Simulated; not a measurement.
**Geometry relaxation, with input and output: MoP (part 2 of 2)**

Continued. System: MoP (slab, 6 atoms in the cell). Method: DFT PBEsol, scalar-relativistic, plane waves, PAW, no spin polarisation; cutoff 420 eV, 9×9×1 k-mesh, Gaussian smearing of 0.1 eV. The structure derives from an entry of the Crystallography Open Database. The input holds or restrains some coordinates. It belongs to a series of runs on one base structure; here: clean slab, lower half held.

Geometry of the input (Å; fractional positions):
```
3.1741  0.0000  0.0000
0.0000  3.2062  0.0000
0.0000  0.0000  23.4789
Mo 0.0000  0.5000  0.3620
P  0.5000  0.0000  0.4014
Mo 0.0000  0.0000  0.4803
P  0.5000  0.5000  0.5197
Mo 0.0000  0.5000  0.5986
P  0.5000  0.0000  0.6380
```

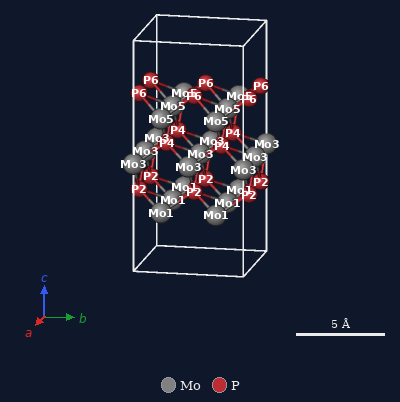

**Figure 1.** The geometry at step 3 of the log (ball-and-stick view of the 2 × 2 repeat of the cell, with the vacuum cut short, seen slightly off an axis; atoms are numbered from 1 in the order of the input).

```
WARN: The input density's exchange-correlation potential varies sharply where the density is thin. Do not read a vacuum level from v_tot or v_xc, or from such a field of the output density. On a cell that repeats whose density bears no net charge and no dipole along the vacuum's axis use v_es (v_loc + v_h of the components); under efield.dipole_correction with no amplitude use v_es + v_field, which holds any external_charges[].barrier, or the levels of the report's work_function block, which leave it out; under a non-zero efield.amplitude the vacuum is tilted and has no level; on a cell that repeats and bears such a dipole with no correction it is tilted too, and efield.dipole_correction with no amplitude gives each side of its ramp a level where efield: is served; in a cell that repeats whose density bears a net charge (total_charge, or a fill off its count) it is curved and has none; of a slab under crystal.periodic whose density bears no net charge use v_es, which has a level on each side, short of where the two are joined; of another it falls or rises all the way out and has none; of a slab beside external_charges read slab_vacuum_level instead, which it has where they leave it neutral. The grid or the basis barely resolves most such structure, and the values can differ between equally converged runs; as a rule a tighter scf.convergence.dr2_threshold does not remove it. Where the density itself ripples (under the LDA too) a higher basis.ecutwfc lessens it. The files hold the spikes' plane waves up to the density's cutoff. Files: v_tot and the like, and their columns of v_z.tsv (output.write_potential); v_xc and the like, and their columns of v_comp_z.tsv (output.write_potential_components); where files of the output density stand in their place, no point of their own thin density is over the threshold below, and this is of outcome.potential() and, of a run that writes arrays (npy), the arrays of these names. Measured: with its Gaussian average of σ = 0.25 Å subtracted twice, the exchange-correlation potential is over 0.1 eV at 2 of the grid points where the equally averaged density (valence and model cores) is under 1e-3 e/Å³, and 0.109 eV at the most among them, at an averaged density of 5.9e-8 e/Å³. See output.write_potential in the manual, Limitations
SCF converged after 3 iterations
Free energy (F): -16913.755131 eV
Harris-Foulkes:  -16913.755131 eV  (|F-HF|=2.62e-9)
Internal energy: -16913.732614 eV  (E = F + TS)
E sigma→0 (E₀):  -16913.743872 eV
Entropy (-TS):   -0.022517 eV (-3.753 meV/atom)
Fermi energy:    3.012577 eV
Dipole field:    D = -0.037092 V/Å  (p = -0.048980 e·Å, saw-weighted, corrected)
Work function:   Φ+ = 5.3289 eV   Φ− = 4.4580 eV
Levels:          The Fermi level and band energies are counted from a zero that moves with the ramp; work functions are not
--- Per-component energies (eV) ---
  E_band       = -976.350646
  E_kinetic    = 1543.264898
  E_local      = -51433.995459  (includes V_loc(G=0)·N_el)
  E_nonlocal   = 536.883542
  E_hartree    = 24853.840148
  E_xc         = -732.542713
  E_vxc        = -870.500116  (∫ρ·V_xc dr)
  E_paw        = -11094.658681  (= ΣΔE_a)
  E_vpaw       = -459.224326  (= ΣTr[D̂ρ^β])
  E_aug_tail   = 0.000137  (compensation charges beyond the density's cutoff)
  E_efield     = 0.000908  (sawtooth field / dipole correction)
  E_vefield    = -0.465523  (∫n·V_field dr)
  E_ewald      = 19412.708420
  E_core_change = 0.766186  (= ΣΔE_core)
  E_smearing   = -0.022517  (= −TS)
  E_closure    = -0.000000  (closes the sum)
  Σ components = -16913.755131   (vs F -16913.755131, Δ=0.00e0)
--- Forces (eV/Å), atoms counted from 1 ---
  atom   1  Mo     0.00000000     0.00000000     2.01211670
  atom   2  P     -0.00000000     0.00000000    -1.72226169
  atom   3  Mo    -0.00000000     0.00000000    -0.31579405
  atom   4  P     -0.00000000     0.00000000    -0.00452960
  atom   5  Mo     0.00000000     0.00000000     0.02360218
  atom   6  P      0.00000000     0.00000000     0.00683805
  max |Σ_I F_I| component: 2.84e-5 eV/Å
--- Band table (eV; the first three rows and the last of 25) ---
  k-point 0: bands = ["-58.0993", "-57.9753", "-57.6664", "-32.3470", "-32.2234", "-32.1391", "-32.1078", "-32.0884", "-31.9743", "-31.8306", "-31.7090", "-31.6708", "-10.3620", "-9.1047", "-8.1231", "-3.3053", "-1.9217", "-0.7576", "-0.5245", "-0.5130", "-0.2845", "0.1081", "0.2596", "0.7620", "1.1720", "2.1805", "2.5903", "2.7297", "2.8429", "3.4212", "3.6152", "4.5912", "4.9462", "5.1753", "5.7146"]
  k-point 1: bands = ["-58.0972", "-57.9734", "-57.6643", "-32.3401", "-32.2203", "-32.1775", "-32.1006", "-32.0858", "-32.0017", "-31.8287", "-31.7378", "-31.6680", "-10.1984", "-8.9664", "-7.9979", "-3.2274", "-1.9946", "-0.9135", "-0.5061", "-0.5013", "-0.3946", "-0.0178", "0.3898", "0.6274", "1.2435", "2.0568", "2.1202", "2.6134", "2.9222", "3.2428", "3.6058", "4.6330", "4.8740", "5.1333", "5.5904"]
  k-point 2: bands = ["-58.0917", "-57.9686", "-57.6592", "-32.3255", "-32.2546", "-32.2125", "-32.1039", "-32.0795", "-32.0652", "-31.8251", "-31.8090", "-31.6608", "-9.7366", "-8.5944", "-7.6668", "-3.1037", "-2.3545", "-1.6153", "-0.8185", "-0.5185", "-0.2745", "0.1229", "0.2545", "0.6491", "1.3151", "1.4796", "2.1845", "2.2734", "2.9289", "3.2443", "3.5850", "4.1796", "4.3134", "5.1461", "5.5641"]
  k-point 24: bands = ["-58.0615", "-57.9401", "-57.6311", "-32.4701", "-32.3578", "-32.3340", "-32.2616", "-32.1388", "-32.0759", "-31.8992", "-31.8951", "-31.7931", "-7.9995", "-7.5522", "-6.7460", "-3.1305", "-2.8307", "-2.7273", "-2.1757", "-1.5271", "-1.4500", "-0.9954", "-0.4746", "1.3114", "1.4226", "1.7598", "3.5742", "3.7409", "3.7725", "4.3991", "4.8430", "4.9115", "5.3041", "5.7261", "6.6415"]
--- Relaxed structure (4 steps of the walk, 4 accepted, 0 SCFs on fresh bases) ---
  F+E_penalty+E_count = -16913.75513099 eV   max|allowed force component| = 2.360e-2 eV/Å
  atoms:
    - { symbol: Mo, position: [0.0, 0.49999999999999994, 0.3620268489] }
    - { symbol: P, position: [0.49999999999999994, 0.0, 0.40144774920000004] }
    - { symbol: Mo, position: [0.0, 0.0, 0.4802895498000001] }
    - { symbol: P, position: [0.49999999999999994, 0.49999999999999994, 0.5201219298313566] }
    - { symbol: Mo, position: [-1.9276281979719e-18, 0.49999999999999994, 0.5969874140265583] }
    - { symbol: P, position: [0.49999999999999994, 0.0, 0.6410532352105316] }
```

Trajectory as extended XYZ (Å, eV, eV/Å), 4 frames, from step=1 to step=4:
```
6
Lattice="3.1741 0.0000 0.0000 0.0000 3.2062 0.0000 0.0000 0.0000 23.4789" Properties=species:S:1:pos:R:3:forces:R:3 step=1 energy=-16913.70140
Mo    0.0000    1.6031    8.5000    0.0000   0.0000   2.0524
P     1.5871    0.0000    9.4256    0.0000   0.0000  -1.7563
Mo    0.0000    0.0000   11.2767    0.0000   0.0000  -0.3635
P     1.5871    1.6031   12.2022    0.0000   0.0000   0.3587
Mo    0.0000    1.6031   14.0534    0.0000   0.0000  -1.1051
P     1.5871    0.0000   14.9789    0.0000   0.0000   0.8147
6
Lattice="3.1741 0.0000 0.0000 0.0000 3.2062 0.0000 0.0000 0.0000 23.4789" Properties=species:S:1:pos:R:3:forces:R:3 step=2 energy=-16913.75409
Mo    0.0000    1.6031    8.5000    0.0000   0.0000   2.0179
P     1.5871    0.0000    9.4256    0.0000   0.0000  -1.7236
Mo    0.0000    0.0000   11.2767    0.0000   0.0000  -0.2917
P     1.5871    1.6031   12.2112    0.0000   0.0000   0.1475
Mo    0.0000    1.6031   14.0303    0.0000   0.0000  -0.0960
P     1.5871    0.0000   15.0693    0.0000   0.0000  -0.0530
6
Lattice="3.1741 0.0000 0.0000 0.0000 3.2062 0.0000 0.0000 0.0000 23.4789" Properties=species:S:1:pos:R:3:forces:R:3 step=3 energy=-16913.75513
Mo    0.0000    1.6031    8.5000    0.0000   0.0000   2.0121
P     1.5871    0.0000    9.4256    0.0000   0.0000  -1.7222
Mo    0.0000    0.0000   11.2767    0.0000   0.0000  -0.3157
P     1.5871    1.6031   12.2119    0.0000   0.0000  -0.0045
Mo    0.0000    1.6031   14.0166    0.0000   0.0000   0.0233
P     1.5871    0.0000   15.0512    0.0000   0.0000   0.0068
6
Lattice="3.1741 0.0000 0.0000 0.0000 3.2062 0.0000 0.0000 0.0000 23.4789" Properties=species:S:1:pos:R:3:forces:R:3 step=4 energy=-16913.75513
Mo    0.0000    1.6031    8.5000    0.0000   0.0000   2.0121
P     1.5871    0.0000    9.4256    0.0000   0.0000  -1.7223
Mo    0.0000    0.0000   11.2767    0.0000   0.0000  -0.3158
P     1.5871    1.6031   12.2119    0.0000   0.0000  -0.0045
Mo    0.0000    1.6031   14.0166    0.0000   0.0000   0.0236
P     1.5871    0.0000   15.0512    0.0000   0.0000   0.0068
```

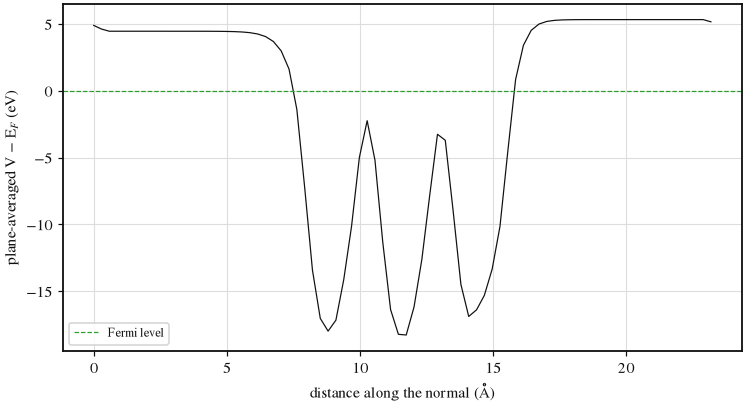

**Figure 2.** Plane average of the electrostatic potential energy of an electron across the cell, from the Fermi level. The vacuum level lies 5.33 eV above the Fermi level on the upper side and 4.46 eV on the lower.

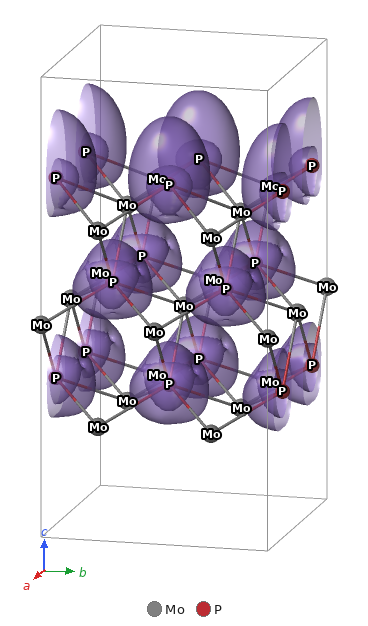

**Figure 3.** Isosurface of the ELF at 0.65 (purple), seen slightly off an axis. Only the valence region is drawn (cores and ρ < 0.01 e/Å³ removed). Sticks mark near contacts. Values along some short contacts: Mo–P (2.40 Å): the ELF is about 0.45 at the midpoint. Mo–P (2.48 Å): the ELF is about 0.45 at the midpoint. The plotted fields are those of the smooth pseudo-waves, so they aren't physical inside the PAW spheres.

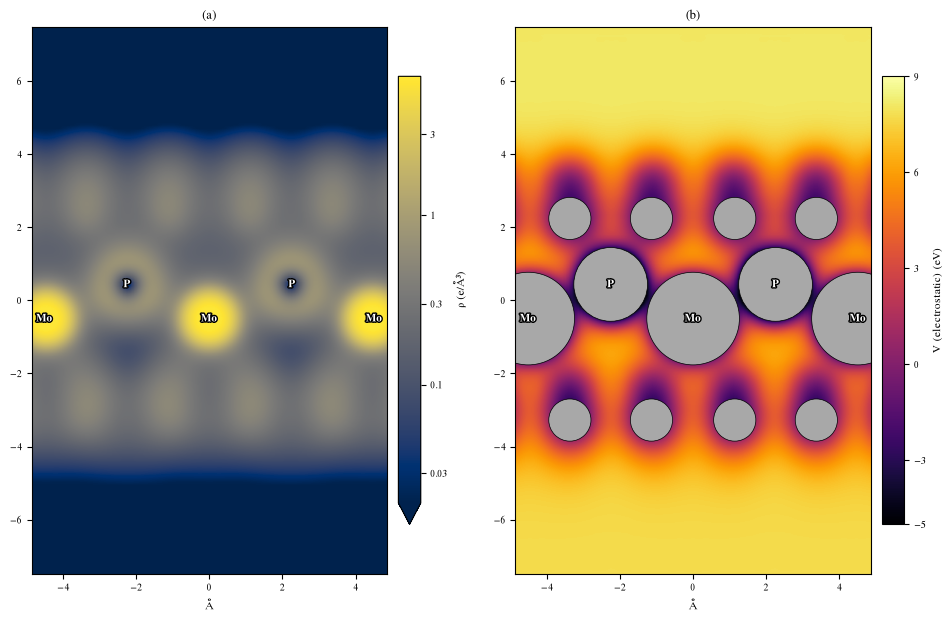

**Figure 4.** (a) valence pseudo-density; (b) electrostatic potential energy of an electron on the (11̄0) plane of the calculation cell, a cut from vacuum to vacuum. Grey discs, where drawn, cover atomic cores. Atoms in the plane: Mo and P. The density dies away to nearly zero in the vacuum.

Key numbers:

```csv
quantity,value
outcome,converged under the restraints of the input
electrons treated,57
free energy,−16913.7551 eV
"work function, top face",5.33 eV
"work function, bottom face",4.46 eV
Fermi energy,3.013 eV
gap on the k-point mesh,none (metallic)
final volume,238.95 Å³
work function (upper face),5.33 eV
"largest force (length of the vector) at the end, held atoms and coordinates included",2.012 eV/Å
wall time,37 s (CPU time 73 s)
peak memory,0.59 GiB
```

Remarks:

The program warns: the exchange-correlation potential is rough where the density is thin.
